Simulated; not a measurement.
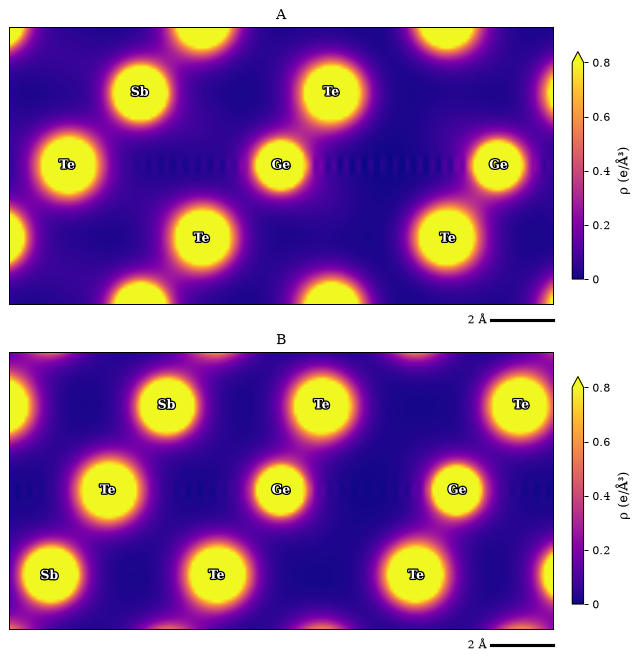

Ge2Sb2Te5. The valence pseudo-density of two cells that differ in size and shape, on the (110) plane of each (indices in the axes of the calculation cell), at one length scale and on one colour scale: B has 36.7 Å³ an atom and A 33.3.

Theory: DFT PBE, scalar-relativistic, plane waves, PAW.

In a PAW calculation such maps are meaningful between the atoms, not at the nuclei.

Q: What changes from the larger cell to the smaller?

A: From the larger cell to the smaller, one Sb–Te contact goes from 3.33 to 3.31 Å; Ge–Te goes from 3.05 to 2.86 Å, and the density at its midpoint from 0.26 to 0.34 e/Å³; the pressure goes from −5 to −2.1 GPa.

Cost: of two timed runs behind this (PBE single point), the shorter needed 16 s of wall time and the longer 23 s, on 2 threads of Intel Xeon 6975P-C (Granite Rapids). Shared hosts; development build.
